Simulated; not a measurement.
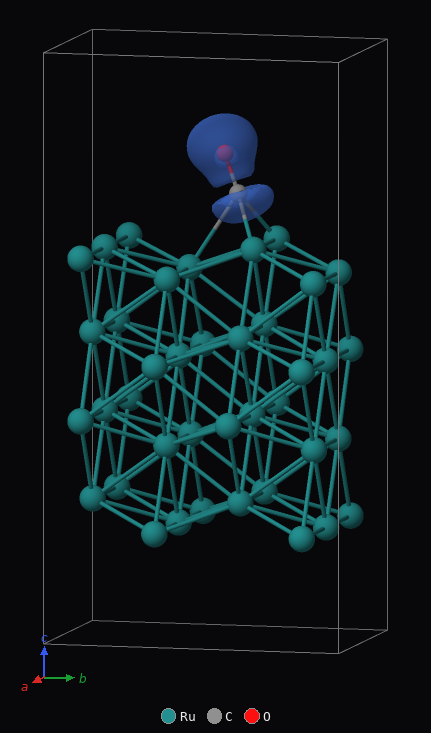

Ru₃₂CO (slab). Isosurface of the ELF at 0.65 (blue), seen slightly off an axis. Only the valence region is drawn (cores and ρ < 0.01 e/Å³ removed). Sticks mark near contacts.

Relaxed with some atoms or directions held in place (force components of up to 0.8 eV/Å remain); computed without spin polarisation.

All numbers below come from an electronic-structure code, DFT PBE+D3(BJ), scalar-relativistic, plane waves, PAW.

The calculation's input:

```
crystal:
  lattice:
    - [5.3951895541, 0.0, 0.0]
    - [0.0, 8.5316359842, 0.0]
    - [0.0, 0.0, 27.9372853534]
  atoms:
    - { symbol: Ru, position: [0.5, 0.375, 0.3042528969] }
    - { symbol: Ru, position: [0.5, 0.875, 0.3042528969] }
    - { symbol: Ru, position: [0.0, 0.375, 0.3042528969] }
    - { symbol: Ru, position: [0.0, 0.875, 0.3042528969] }
    - { symbol: Ru, position: [0.75, 0.125, 0.3321270631] }
    - { symbol: Ru, position: [0.75, 0.625, 0.3321270631] }
    - { symbol: Ru, position: [0.25, 0.125, 0.3321270631] }
    - { symbol: Ru, position: [0.25, 0.625, 0.3321270631] }
    - { symbol: Ru, position: [0.75, 0.375, 0.3878753955] }
    - { symbol: Ru, position: [0.75, 0.875, 0.3878753955] }
    - { symbol: Ru, position: [0.25, 0.375, 0.3878753955] }
    - { symbol: Ru, position: [0.25, 0.875, 0.3878753955] }
    - { symbol: Ru, position: [0.0, 0.125, 0.4157495617] }
    - { symbol: Ru, position: [0.0, 0.625, 0.4157495617] }
    - { symbol: Ru, position: [0.5, 0.125, 0.4157495617] }
    - { symbol: Ru, position: [0.5, 0.625, 0.4157495617] }
    - { symbol: Ru, position: [0.0, 0.375, 0.472887634] }
    - { symbol: Ru, position: [0.0, 0.875, 0.472887634] }
    - { symbol: Ru, position: [0.5, 0.375, 0.472887634] }
    - { symbol: Ru, position: [0.5, 0.875, 0.472887634] }
    - { symbol: Ru, position: [0.25, 0.125, 0.5005050143] }
    - { symbol: Ru, position: [0.25, 0.625, 0.5005050143] }
    - { symbol: Ru, position: [0.75, 0.125, 0.5005050143] }
    - { symbol: Ru, position: [0.75, 0.625, 0.5005050143] }
    - { symbol: Ru, position: [0.25, 0.375, 0.5562059919] }
    - { symbol: Ru, position: [0.25, 0.875, 0.5562059919] }
    - { symbol: Ru, position: [0.75, 0.375, 0.5562059919] }
    - { symbol: Ru, position: [0.75, 0.875, 0.5562059919] }
    - { symbol: Ru, position: [0.5, 0.125, 0.5804457927] }
    - { symbol: Ru, position: [0.5, 0.625, 0.5804457927] }
    - { symbol: Ru, position: [0.0, 0.125, 0.5804457927] }
    - { symbol: Ru, position: [0.0, 0.625, 0.5804457927] }
    - { symbol: C, position: [0.25, 0.5416666667, 0.6412963721] }
    - { symbol: O, position: [0.25, 0.5416666667, 0.6824599993] }
basis:
  ecutwfc: 420
kpoints:
  mp_grid: { grid: [6, 4, 1] }
hamiltonian:
  xc: pbe
  dispersion: d3bj
scf:
  occupations: { method: gaussian, width: 0.1 }
output:
  forces: true
  eigenvalues: true
  write_density: true
  write_potential: true
  elf: true
  volumetric_format: npy
relax:
  adjacent_minimum: "off"
  f_tol: 0.03
  max_steps: 70
  constraints: [{ sites: [0, 1, 2, 3, 4, 5, 6, 7, 8, 9, 10, 11, 12, 13, 14, 15] }]
efield:
  axis: 3
  dipole_correction: true
```

Launched as:

```sh
dft run input.yaml --threads 8 --pin off --max-ram 22528MiB --backend cpu --events-out ev --progress --plain --runs-dir out
```

The fields are those of the run's last geometry, not of the input's.

Identify the bonds, lone pairs and shells in this picture.

The ELF exceeds this value in one region on O in which the atom's valence shell and bonds are merged and one region wrapped around C (its valence shell), counted in one cell of 34 atoms. Counts are for one cell; the picture repeats the cell along the surface.

Values along some short contacts:
C–O (1.18 Å): the ELF peaks at about 0.85 between the atoms. Ru–C (2.07 Å): the ELF peaks at about 0.85 in the valence shell of C, 0.6 Å from its nucleus, and is about 0.30 at the midpoint.

Timing: the PBE+D3(BJ) relaxation behind this (34 atoms in its input) took 11 min of wall time on 8 threads of Intel Xeon Platinum 8259CL (Skylake/Cascade Lake), with a peak memory of 14 GiB. The host was shared, so the time is rough. The program was a development build.
